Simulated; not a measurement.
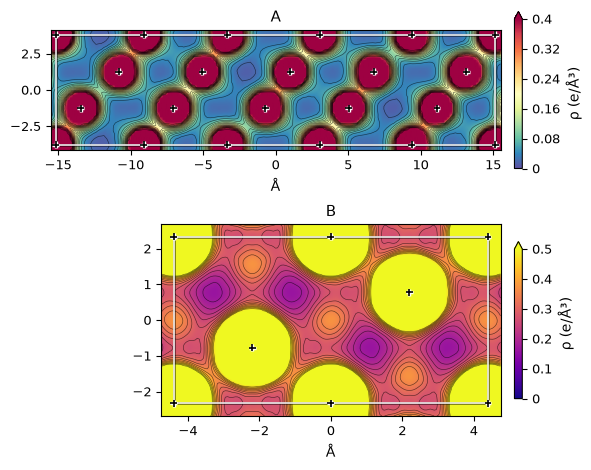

The valence charge density (pseudo) of 2 systems, each on a plane through atoms (crosses mark nuclei in the plane).

Level of theory: DFT PBEsol, plane waves, PAW.

System 1: Rh, the (110) plane of the conventional cell. Space group P6₃/mmc; a cell that goes back to a database of computed crystals (as listed there, or changed since), not necessarily the ambient phase; computed without spin polarisation.

System 2: Bi2Te3, the (110) plane of the conventional cell. Space group R-3m.

Match each panel to its system.

Answer. Panel A is system 2, Bi2Te3: the plane holds Bi and Te. Bi–Te (3.06 Å): the density is about 0.29 e/Å³ at the midpoint. Panel B is system 1, Rh: the plane holds Rh. Rh–Rh (2.69 Å): ρ is about 0.37 e/Å³ halfway.

Of two timed runs behind this (inputs of 4 to 5 atoms), the shorter needed 6.7 s of wall time and the longer 88 s, on one thread of Arm Neoverse V1. The hosts were shared, so the times are rough. The program was a development build.
